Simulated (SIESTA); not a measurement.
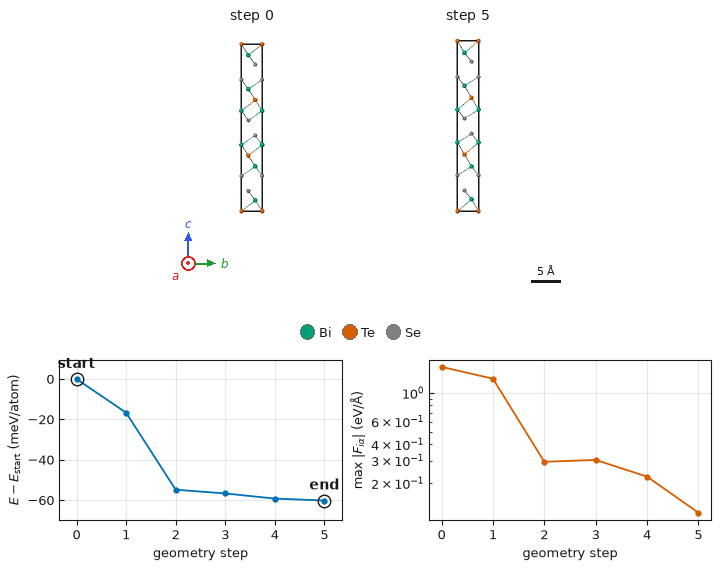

First and last geometry of a relaxation of a crystal of Bi₂TeSe₂ (set up in R-3m), with the history of the run. A ball-and-stick model of the conventional cell (3 times the calculation's cell), seen along the a axis. Lengths and directions refer to the drawn axes.

The run lets cell and atoms move.

These are results of Kohn-Sham DFT of a periodic cell, PBEsol, PseudoDojo 0.4 standard, converted to PSML in SIESTA, not measurements.

Input
```python
from ase import Atoms
from ase.calculators.siesta import Siesta
from ase.units import Ry, GPa
from ase.optimize import LBFGS
from ase.filters import FrechetCellFilter

atoms = Atoms(
    ['Bi', 'Bi', 'Te', 'Se', 'Se'],
    cell=[
        [2.0915, 1.207528088, 9.7123333333],
        [-2.0915, 1.207528088, 9.7123333333],
        [0.0, -2.415056176, 9.7123333333],
    ],
    scaled_positions=[
        [0.60194, 0.60194, 0.60194],
        [0.39806, 0.39806, 0.39806],
        [0.0, 0.0, 0.0],
        [0.7884, 0.7884, 0.7884],
        [0.2116, 0.2116, 0.2116],
    ],
    pbc=True,
)

fdf = {
    'SCFMustConverge': False,
    'OccupationFunction': 'FD',
    'ElectronicTemperature': '0.05 eV',
    'MaxSCFIterations': '120',
    'SCF.Mixer.Method': 'Pulay',
    'SCF.Mixer.Weight': '0.25',
    'SCF.Mixer.History': '8',
    'SCF.DM.Tolerance': '5.0e-05',
    'SCF.H.Tolerance': '1.0e-03 eV',
    'WriteForces': 'true',
    'Charge.Mulliken': 'end',
    'PAO.Basis': ['Bi.1 4', 'n=6 0 2', '  5.772 0.000', 'n=6 1 2', '  8.065 0.000', 'n=5 2 2', '  3.889 0.000', 'n=6 2 1', '  8.065', 'Te.2 4', 'n=5 0 2', '  5.613 0.000', 'n=5 1 2', '  7.253 0.000', 'n=4 2 2', '  3.260 0.000', 'n=5 2 1', '  7.253', 'Se.3 4', 'n=4 0 2', '  5.129 0.000', 'n=4 1 2', '  6.708 0.000', 'n=3 2 2', '  2.662 0.000', 'n=4 2 1', '  6.708'],
}
calc = Siesta(
    label="Bi2TeSe2",
    command="siesta < PREFIX.fdf > PREFIX.out",
    pseudo_path="pseudos",
    pseudo_qualifier="",
    xc=('GGA', 'PBEsol'),
    basis_set="DZP",
    mesh_cutoff=500 * Ry,
    energy_shift=0.003 * Ry,
    kpts=[5, 5, 5],
    spin="non-polarized",
    fdf_arguments=fdf,
)
atoms.calc = calc

opt = LBFGS(FrechetCellFilter(atoms), trajectory="relax.traj")
converged = opt.run(fmax=0.01, steps=40)
print("converged:", converged)
print("cell (A):", atoms.cell.cellpar().round(5))
print("scaled positions:")
print(atoms.get_scaled_positions().round(6))
print(f"energy = {atoms.get_potential_energy():.6f} eV")
free = atoms.get_potential_energy(force_consistent=True)
print(f"free energy = {free:.6f} eV")
print("forces (eV/A):")
print(atoms.get_forces(apply_constraint=False).round(6))
print("stress (GPa, Voigt order, tension positive):", (atoms.get_stress() / GPa).round(4))
```

Launched with:
```bash
python run.py
```

### What do the curves and the structures tell?

The run was cut off at its time limit before it had confirmed the relaxation, so the last structure need not be the relaxed one. The largest moves relative to the cell, 0.16 Å, are those of Bi atoms. Se and Te stay in place. Cell: a = b 4.183 → 4.257 Å (+1.8 %), c 29.137 → 29.730 Å (+2.0 %). Volume +5.7 %. Among the contacts that change: Bi–Te 3.064 → 3.221 Å, Bi–Se 2.931 → 2.900 Å. Among the angles between lasting bonds that change: Te–Bi–Se 176.5° → 171.8°, Se–Bi–Se 91.0° → 94.5°, Bi–Se–Bi 91.0° → 94.5°. The space group stays R-3m (No. 166). The energy falls by 60.1 meV per atom in 5 geometry steps. The largest force component goes from 1.6 to 0.12 eV/Å. The pressure goes from 3.29 to −0.03 GPa.

```tsv
step	E − E(0), meV/atom	largest force component, eV/Å	pressure, GPa	volume, Å³/atom
0	0.00	1.5916	3.29	29.435
1	-16.65	1.2894	2.95	29.588
2	-54.77	0.2934	1.67	30.384
3	-56.63	0.3032	1.30	30.569
4	-59.17	0.2252	0.45	30.933
5	-60.14	0.1185	-0.03	31.105
```

Cost: the PBEsol cell relaxation behind this (5 atoms in its input) was stopped at its time limit after 42 min of wall time on one thread of AMD EPYC 7R13 (Zen 3). The host was shared with other jobs, which can slow a run.
